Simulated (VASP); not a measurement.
System LiHF2 (space group R-3m, No. 166); source of the atomic positions: a cell listed in the Materials Project, as set up for an electronic-structure calculation.

```cif
data_structure
_symmetry_space_group_name_H-M 'P 1'
_symmetry_Int_Tables_number 1
_cell_length_a 2.9340
_cell_length_b 2.9340
_cell_length_c 13.1001
_cell_angle_alpha 90.000
_cell_angle_beta 90.000
_cell_angle_gamma 120.000
_cell_volume 97.66
loop_
_atom_site_label
_atom_site_type_symbol
_atom_site_fract_x
_atom_site_fract_y
_atom_site_fract_z
_atom_site_occupancy
F1 F 0.66667 0.33333 0.92003 1
F2 F 0.66667 0.33333 0.74664 1
Li1 Li 0.00000 0.00000 0.00000 1
H1 H 0.66667 0.33333 0.83333 1
F3 F 0.33333 0.66667 0.25336 1
F4 F 0.33333 0.66667 0.07997 1
Li2 Li 0.66667 0.33333 0.33333 1
H2 H 0.33333 0.66667 0.16667 1
F5 F 0.00000 0.00000 0.58670 1
F6 F 0.00000 0.00000 0.41330 1
Li3 Li 0.33333 0.66667 0.66667 1
H3 H 0.00000 0.00000 0.50000 1
```

Describe the stacking along c, with columns A (0, 0), B (1/3, 2/3), C (2/3, 1/3) of the hexagonal mesh.

Li(A) – F(B) – H(B) – F(B) – Li(C) – F(A) – H(A) – F(A) – Li(B) – F(C) – H(C) – F(C) (twelve layers in 13.10 Å).

F layers alone: BBAACC, a sequence in which some neighbouring layers lie directly above each other.

H: three linear sites; Li: three octahedral sites (per hexagonal cell).

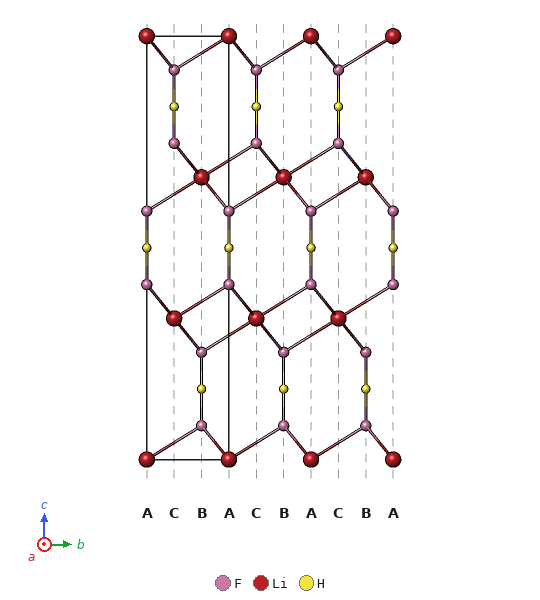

The picture looks along a close-packed row of the hexagonal mesh; c points upwards. The dashed lines mark the three columns A (0, 0), B (1/3, 2/3) and C (2/3, 1/3). The sequence starts with the first layer at or above the cell's origin.

The PBE single point behind this (4 atoms in its input) took 2 min of wall time on one MPI rank of Intel Xeon Platinum 8488C (Sapphire Rapids). Command: `mpirun -np 1 vasp_std > vasp.out`. The host was shared with other jobs, which can slow a run.
